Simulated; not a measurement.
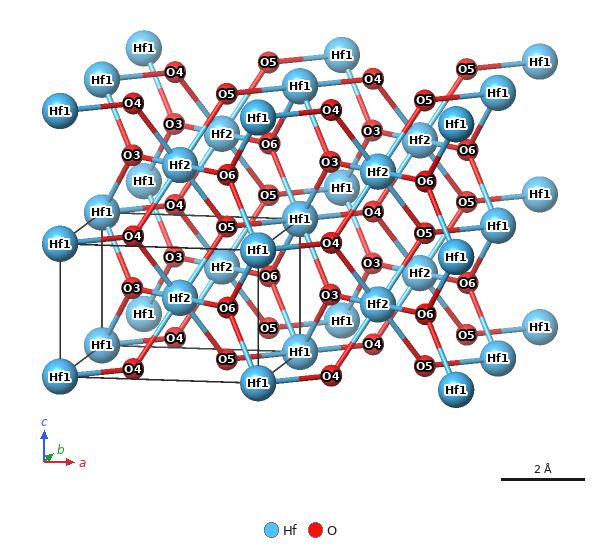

**Figure 1.** The structure (ball-and-stick view of the cell of the calculation, repeated 2 × 2 × 2, seen slightly off an axis; atoms are numbered from 1 in the order of the input). An atom can appear more than once, as a periodic image. Near neighbours in the periodic cell (some may lie outside the picture): Hf has 6 O at 2.09 to 2.15 Å; O has 3 Hf at 2.09 to 2.15 Å.

# Two runs on HfO$_{2}$

System: HfO$_{2}$ (C2/m, 6 atoms in the cell).
Method of the first run: DFT PBEsol, scalar-relativistic, plane waves, PAW, PAW set soft_1, no spin polarisation.

The structure derives from a Materials Project entry. Text and figures count atoms from 1; the logs count them from 0 in places.

**Input file, the first run**
```yaml
crystal:
  lattice:
    - [4.9114575923, 0.0, 0.0]
    - [0.0, 4.9114575923, 0.0]
    - [0.0, 0.0, 3.2637929515]
  atoms:
    - { symbol: Hf, position: [0.0, 0.0, 0.0] }
    - { symbol: Hf, position: [0.5, 0.5, 0.5] }
    - { symbol: O, position: [0.1949828631, 0.8050171369, 0.4866051246] }
    - { symbol: O, position: [0.3050171369, 0.3050171369, 0.0] }
    - { symbol: O, position: [0.6949828631, 0.6949828631, 0.0] }
    - { symbol: O, position: [0.8050171369, 0.1949828631, 0.5133948754] }
basis:
  ecutwfc: 520.0
kpoints:
  mp_grid: { grid: [6, 6, 8] }
hamiltonian:
  xc: pbesol
  pseudopotentials: { kind: paw, paw: { folder: soft_1 } }
scf:
  occupations: { method: gaussian, width: 0.05 }
output:
  forces: true
  stress: true
  eigenvalues: true
```

Command:
```bash
dft run input.yaml --threads 2 --pin off --max-ram 4096MiB --backend cpu --events-out ev --progress --plain --runs-dir out
```

Hardware: 2 threads of Arm Neoverse N1, 98 GiB of memory available, shared host.

**Output, shortened to warnings, some set-up lines, iterations and results (the first run)**
```
Warning: [file] the record states the generating functional pbe (its physics header spells it `PBE`), which answers neither for hamiltonian.xc's functional nor for the pbesol family's — results may be inconsistent (PPs are generated against a specific XC)
Warning: [file] the record states the generating functional pbe (its physics header spells it `PBE`), which answers neither for hamiltonian.xc's functional nor for the pbesol family's — results may be inconsistent (PPs are generated against a specific XC)
Basis set: ecut = 520 eV, 2113 PW (Γ), exchange–correlation on 80×80×50 points (8 copies of the dense FFT grid, shifted against one another)
Symmetry: 4 space group operations
k-points: 89 of 288
Initial density: superposition of atomic densities (chi_scale 0.1, normalization cell, long waves kept (reshape's long-wave potential 0.00 eV rms))
[...]
SCF iter   1: F=—  HF=-33453.125035 eV  |F-HF|=—  |Δ(HF+E_count)|=         —  Δρ=8.83e-2  dr2=4.85e0  ethr=3.10e-3  ⟨swp⟩=5.5  Hψ=13433  notcnv=0
SCF iter   2: F=—  HF=-33452.006635 eV  |F-HF|=—  |Δ(HF+E_count)|=    1.12e0  Δρ=3.88e-2  dr2=1.10e0  ethr=3.10e-3  ⟨swp⟩=2.9  Hψ=8852  notcnv=0  defer=156
SCF iter   3: F=—  HF=-33451.706087 eV  |F-HF|=—  |Δ(HF+E_count)|=   3.01e-1  Δρ=2.14e-2  dr2=3.37e-1  ethr=1.45e-3  ⟨swp⟩=2.0  Hψ=6816  notcnv=0  defer=67
SCF iter   4: F=—  HF=-33451.644122 eV  |F-HF|=—  |Δ(HF+E_count)|=   6.20e-2  Δρ=8.01e-3  dr2=2.86e-2  ethr=4.43e-4  ⟨swp⟩=2.9  Hψ=8246  notcnv=0  defer=68
SCF iter   5: F=—  HF=-33451.657725 eV  |F-HF|=—  |Δ(HF+E_count)|=   1.36e-2  Δρ=3.11e-3  dr2=9.52e-3  ethr=3.76e-5  ⟨swp⟩=2.0  Hψ=7206  notcnv=0  defer=84
SCF iter   6: F=—  HF=-33451.653261 eV  |F-HF|=—  |Δ(HF+E_count)|=   4.46e-3  Δρ=9.49e-4  dr2=5.51e-4  ethr=1.25e-5  ⟨swp⟩=2.0  Hψ=7344  notcnv=0  defer=84
SCF iter   7: F=—  HF=-33451.653832 eV  |F-HF|=—  |Δ(HF+E_count)|=   5.71e-4  Δρ=4.84e-4  dr2=1.43e-4  ethr=7.24e-7  ⟨swp⟩=2.0  Hψ=7381  notcnv=0  defer=84
SCF iter   8: F=—  HF=-33451.653850 eV  |F-HF|=—  |Δ(HF+E_count)|=   1.78e-5  Δρ=8.33e-5  dr2=5.25e-6  ethr=1.88e-7  ⟨swp⟩=2.0  Hψ=7304  notcnv=0  defer=84
SCF iter   9: F=—  HF=-33451.653882 eV  |F-HF|=—  |Δ(HF+E_count)|=   3.19e-5  Δρ=5.97e-5  dr2=2.37e-6  ethr=6.91e-9  ⟨swp⟩=2.0  Hψ=7342  notcnv=0  defer=84
SCF iter  10: F=-33451.653879 eV  HF=-33451.653879 eV  |F-HF|=7.52e-8  |Δ(HF+E_count)|=   2.37e-6  Δρ=1.32e-5  dr2=8.65e-8  ethr=1.32e-10  ⟨swp⟩=9.6  Hψ=23034  notcnv=0
SCF 1 converged in 10 iterations: F = -33451.653879 eV  dr2 = 8.65e-8
SCF converged after 10 iterations
Free energy (F): -33451.653879 eV
Harris-Foulkes:  -33451.653879 eV  (|F-HF|=7.52e-8)
Internal energy: -33451.653879 eV  (E = F + TS)
E sigma→0 (E₀):  -33451.653879 eV
Fermi energy:    12.396695 eV
--- Per-component energies (eV) ---
  E_band       = -275.147042
  E_kinetic    = 1472.878878
  E_local      = -15764.491557  (includes V_loc(G=0)·N_el)
  E_nonlocal   = 353.155722
  E_hartree    = 7417.455258
  E_xc         = -807.556245
  E_vxc        = -866.349152  (∫ρ·V_xc dr)
  E_paw        = -15785.466214  (= ΣΔE_a)
  E_vpaw       = -305.260093  (= ΣTr[D̂ρ^β])
  E_aug_tail   = 0.001027  (compensation charges beyond the density's cutoff)
  E_ewald      = -10340.274013
  E_core_change = 2.643264  (= ΣΔE_core)
  E_smearing   = -0.000000  (= −TS)
  E_closure    = 0.000000  (closes the sum)
  Σ components = -33451.653879   (vs F -33451.653879, Δ=0.00e0)
--- Forces (eV/Å), atoms counted from 1 ---
  atom   1  Hf     0.00000000     0.00000000     0.00000000
  atom   2  Hf    -0.00000000    -0.00000000     0.00000000
  atom   3  O     -0.08288234     0.08288234     0.48483406
  atom   4  O      0.11500911     0.11500911    -0.00000000
  atom   5  O     -0.11500911    -0.11500911     0.00000000
  atom   6  O      0.08288234    -0.08288234    -0.48483406
  max |Σ_I F_I| component: 2.78e-17 eV/Å
--- Stress (GPa, compression-positive) ---
       -9.152612      -0.101445       1.026326
       -0.101445      -9.152612      -1.026326
        1.026327      -1.026327     -11.941029
  P = ⅓ Tr σ = -10.0821 GPa (-100.821 kbar)
```

For the second run the input was changed thus:
```diff
-    - { symbol: O, position: [0.1949828631, 0.8050171369, 0.4866051246] }
+    - { symbol: O, position: [0.1949828631, 0.8050171369, 0.5] }
-    - { symbol: O, position: [0.8050171369, 0.1949828631, 0.5133948754] }
+    - { symbol: O, position: [0.8050171369, 0.1949828631, 0.5] }
```

Predict how the results change.

With the same functional and potentials, the second run lies 3.5 meV per atom lower. The pressure goes from −10.08 to −10.24 GPa. The largest force goes from 0.499 to 0.159 eV/Å. The number of SCF iterations is the same. The irreducible k-points go from 89 to 50. On the same kind of shared host the second run took about 0.53 times as long.

**Output, shortened to warnings, some set-up lines, iterations and results (the second run)**
```
Warning: [file] the record states the generating functional pbe (its physics header spells it `PBE`), which answers neither for hamiltonian.xc's functional nor for the pbesol family's — results may be inconsistent (PPs are generated against a specific XC)
Warning: [file] the record states the generating functional pbe (its physics header spells it `PBE`), which answers neither for hamiltonian.xc's functional nor for the pbesol family's — results may be inconsistent (PPs are generated against a specific XC)
Basis set: ecut = 520 eV, 2113 PW (Γ), exchange–correlation on 80×80×50 points (8 copies of the dense FFT grid, shifted against one another)
Symmetry: 16 space group operations
k-points: 50 of 288
Initial density: superposition of atomic densities (chi_scale 0.1, normalization cell, long waves kept (reshape's long-wave potential 0.00 eV rms))
[...]
SCF iter   1: F=—  HF=-33453.141034 eV  |F-HF|=—  |Δ(HF+E_count)|=         —  Δρ=8.82e-2  dr2=4.84e0  ethr=3.10e-3  ⟨swp⟩=5.4  Hψ=7518  notcnv=0
SCF iter   2: F=—  HF=-33452.026091 eV  |F-HF|=—  |Δ(HF+E_count)|=    1.11e0  Δρ=3.88e-2  dr2=1.10e0  ethr=3.10e-3  ⟨swp⟩=2.9  Hψ=4959  notcnv=0  defer=93
SCF iter   3: F=—  HF=-33451.726996 eV  |F-HF|=—  |Δ(HF+E_count)|=   2.99e-1  Δρ=2.14e-2  dr2=3.36e-1  ethr=1.44e-3  ⟨swp⟩=2.0  Hψ=3818  notcnv=0  defer=43
SCF iter   4: F=—  HF=-33451.665347 eV  |F-HF|=—  |Δ(HF+E_count)|=   6.16e-2  Δρ=8.00e-3  dr2=2.85e-2  ethr=4.42e-4  ⟨swp⟩=2.9  Hψ=4617  notcnv=0  defer=43
SCF iter   5: F=—  HF=-33451.678863 eV  |F-HF|=—  |Δ(HF+E_count)|=   1.35e-2  Δρ=3.09e-3  dr2=9.46e-3  ethr=3.75e-5  ⟨swp⟩=2.0  Hψ=4047  notcnv=0  defer=49
SCF iter   6: F=—  HF=-33451.674436 eV  |F-HF|=—  |Δ(HF+E_count)|=   4.43e-3  Δρ=9.39e-4  dr2=5.42e-4  ethr=1.25e-5  ⟨swp⟩=2.0  Hψ=4135  notcnv=0  defer=49
SCF iter   7: F=—  HF=-33451.674999 eV  |F-HF|=—  |Δ(HF+E_count)|=   5.63e-4  Δρ=4.83e-4  dr2=1.43e-4  ethr=7.13e-7  ⟨swp⟩=2.0  Hψ=4132  notcnv=0  defer=49
SCF iter   8: F=—  HF=-33451.675020 eV  |F-HF|=—  |Δ(HF+E_count)|=   2.02e-5  Δρ=7.06e-5  dr2=3.99e-6  ethr=1.88e-7  ⟨swp⟩=2.0  Hψ=4074  notcnv=0  defer=49
SCF iter   9: F=—  HF=-33451.675038 eV  |F-HF|=—  |Δ(HF+E_count)|=   1.82e-5  Δρ=1.10e-5  dr2=1.10e-7  ethr=5.26e-9  ⟨swp⟩=2.5  Hψ=4069  notcnv=0  defer=49
SCF iter  10: F=-33451.675038 eV  HF=-33451.675038 eV  |F-HF|=3.16e-9  |Δ(HF+E_count)|=   9.90e-8  Δρ=2.33e-6  dr2=3.93e-9  ethr=1.32e-10  ⟨swp⟩=10.3  Hψ=9815  notcnv=0
SCF 1 converged in 10 iterations: F = -33451.675038 eV  dr2 = 3.93e-9
SCF converged after 10 iterations
Free energy (F): -33451.675038 eV
Harris-Foulkes:  -33451.675038 eV  (|F-HF|=3.16e-9)
Internal energy: -33451.675038 eV  (E = F + TS)
E sigma→0 (E₀):  -33451.675038 eV
Fermi energy:    12.396623 eV
--- Per-component energies (eV) ---
  E_band       = -275.255587
  E_kinetic    = 1472.773733
  E_local      = -15762.927758  (includes V_loc(G=0)·N_el)
  E_nonlocal   = 353.122913
  E_hartree    = 7416.638661
  E_xc         = -807.535129
  E_vxc        = -866.321727  (∫ρ·V_xc dr)
  E_paw        = -15785.422153  (= ΣΔE_a)
  E_vpaw       = -305.182287  (= ΣTr[D̂ρ^β])
  E_aug_tail   = 0.001032  (compensation charges beyond the density's cutoff)
  E_ewald      = -10340.969601
  E_core_change = 2.643264  (= ΣΔE_core)
  E_smearing   = -0.000000  (= −TS)
  E_closure    = -0.000000  (closes the sum)
  Σ components = -33451.675038   (vs F -33451.675038, Δ=0.00e0)
--- Forces (eV/Å), atoms counted from 1 ---
  atom   1  Hf     0.00000000    -0.00000000    -0.00000000
  atom   2  Hf    -0.00000000    -0.00000000    -0.00000000
  atom   3  O     -0.11253694     0.11253694    -0.00000000
  atom   4  O      0.11253694     0.11253694    -0.00000000
  atom   5  O     -0.11253694    -0.11253694     0.00000000
  atom   6  O      0.11253694    -0.11253694     0.00000000
  max |Σ_I F_I| component: 8.33e-17 eV/Å
--- Stress (GPa, compression-positive) ---
       -9.292779       0.000000       0.000000
        0.000000      -9.292779       0.000000
        0.000000       0.000000     -12.127485
  P = ⅓ Tr σ = -10.2377 GPa (-102.377 kbar)
```

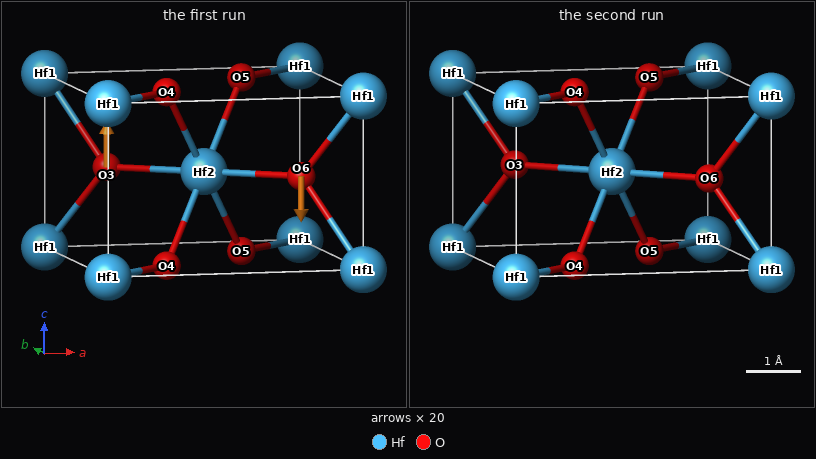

**Figure 2.** The two input geometries at one scale (ball-and-stick view of the cell of the calculation, seen slightly off an axis). The orange arrows on the first give the shifts of the atoms relative to the cell, magnified 20 times. The largest moves, 0.044 Å, are those of O3 and O6. Hf stays in place. The cell stays as it was. Among the contacts that change: Hf1–O3 2.155 → 2.121 Å.

**The two runs side by side**

```csv
quantity,the first run,the second run
outcome,converged,converged
free energy per atom (eV),−5575.2756,−5575.2792
gap on the mesh (eV),3.71,3.71
pressure (GPa),−10.08,−10.24
largest force (eV/Å),0.499,0.159
SCF iterations,10,10
irreducible k-points,89,50
plane waves at Γ,2113,2113
wall time (shared host),31 s,17 s
```

For both runs: Warnings: the PAW datasets were made with another functional. Spin–orbit coupling is left out, which matters for Hf. For the first run: The cell is under a tension of 10.1 GPa at this level, so it is not at its volume of zero pressure. For the second run: The cell is under a tension of 10.2 GPa at this level, so it is not at its volume of zero pressure.
